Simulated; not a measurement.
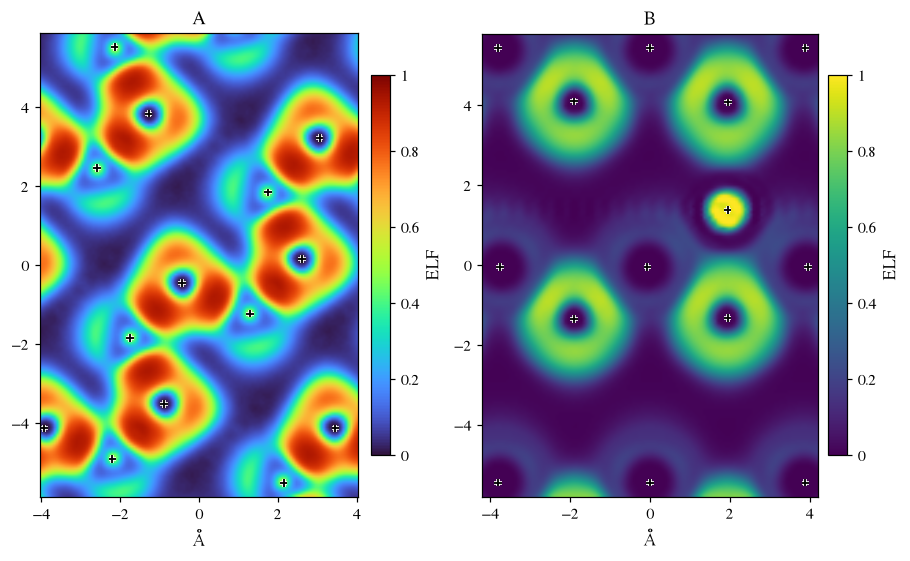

The ELF of 2 systems, each on a plane through atoms (crosses mark nuclei in the plane).

Level of theory: DFT PBE, scalar-relativistic, plane waves, PAW.

System 1: LiZn$_{8}$S$_{8}$ (cell charge +1, with a compensating background) (cell with a defect), the (011̄) plane of the calculation cell. 

```
Zn S Li
1.0
     5.44231    0.00000    5.44231
     0.00000   -5.44231    5.44231
     5.44231   -5.44231    0.00000
Zn S Li
8 8 1
Direct
  0.49849 0.99855 0.99848
  0.49845 0.50438 0.99843
  0.00435 0.99851 0.99840
  0.99467 0.49475 0.01552
  0.49842 0.99850 0.50434
  0.51558 0.49473 0.49463
  0.99460 0.01577 0.49458
  0.99448 0.49460 0.49446
  0.37278 0.87290 0.37700
  0.37270 0.37705 0.37697
  0.87697 0.87282 0.37695
  0.87476 0.37494 0.37471
  0.37495 0.87499 0.87494
  0.37281 0.37709 0.87278
  0.87702 0.87291 0.87275
  0.87699 0.37706 0.87267
  0.12468 0.62491 0.62462
```

System 2: SiC, the (101̄) plane of the calculation cell. Space group P6₃mc; a cell that goes back to a database of computed crystals (as listed there, or changed since), not necessarily the ambient phase.

```cif
data_structure
_symmetry_space_group_name_H-M 'P 1'
_symmetry_Int_Tables_number 1
_cell_length_a 7.3776
_cell_length_b 7.3776
_cell_length_c 7.3776
_cell_angle_alpha 77.901
_cell_angle_beta 77.901
_cell_angle_gamma 77.901
_cell_volume 378.10
loop_
_atom_site_label
_atom_site_type_symbol
_atom_site_fract_x
_atom_site_fract_y
_atom_site_fract_z
_atom_site_occupancy
Si1 Si 0.38875 0.72208 0.38875 1
Si2 Si 0.72208 0.72208 0.05542 1
Si3 Si 0.38875 0.38875 0.72208 1
Si4 Si 0.38875 0.05542 0.05542 1
Si5 Si 0.72208 0.38875 0.38875 1
Si6 Si 0.05542 0.72208 0.72208 1
Si7 Si 0.05542 0.38875 0.05542 1
Si8 Si 0.72208 0.05542 0.72208 1
Si9 Si 0.05542 0.05542 0.38875 1
Si10 Si 0.44431 0.77764 0.77764 1
Si11 Si 0.77764 0.77764 0.44431 1
Si12 Si 0.44431 0.44431 0.11097 1
Si13 Si 0.44431 0.11097 0.44431 1
Si14 Si 0.77764 0.44431 0.77764 1
Si15 Si 0.11097 0.77764 0.11097 1
Si16 Si 0.11097 0.44431 0.44431 1
Si17 Si 0.77764 0.11097 0.11097 1
Si18 Si 0.11097 0.11097 0.77764 1
C1 C 0.51403 0.84736 0.51403 1
C2 C 0.84736 0.84736 0.18069 1
C3 C 0.51403 0.51403 0.84736 1
C4 C 0.51403 0.18069 0.18069 1
C5 C 0.84736 0.51403 0.51403 1
C6 C 0.18069 0.84736 0.84736 1
C7 C 0.18069 0.51403 0.18069 1
C8 C 0.84736 0.18069 0.84736 1
C9 C 0.18069 0.18069 0.51403 1
C10 C 0.23625 0.56958 0.56958 1
C11 C 0.56958 0.56958 0.23625 1
C12 C 0.23625 0.23625 0.90292 1
C13 C 0.23625 0.90292 0.23625 1
C14 C 0.56958 0.23625 0.56958 1
C15 C 0.90292 0.56958 0.90292 1
C16 C 0.90292 0.23625 0.23625 1
C17 C 0.56958 0.90292 0.90292 1
C18 C 0.90292 0.90292 0.56958 1
```

Question: Which map belongs to which system?

Answer: Panel A is system 2, SiC: the plane holds Si and C. Si–C (1.91 Å): the ELF peaks at about 0.95 between the atoms (localised, covalent bonding). Panel B is system 1, LiZn$_{8}$S$_{8}$: the plane holds Zn, S and Li. Zn–S (2.26 Å): the ELF peaks at about 0.90 in the valence shell of S, 0.8 Å from its nucleus, and is about 0.60 at the midpoint.

Wall-clock times: PBE single point (36 atoms), 4.4 s; PBE relaxation (17 atoms), 19 s. They ran on 4 threads of Arm Neoverse V1. Launch command of the longer: `dft run input.yaml --threads 4 --pin off --max-ram 8192MiB --backend cpu --events-out ev --progress --plain --runs-dir out`. This isn't a like-for-like benchmark. The hosts were shared with other jobs. The program was a development build.
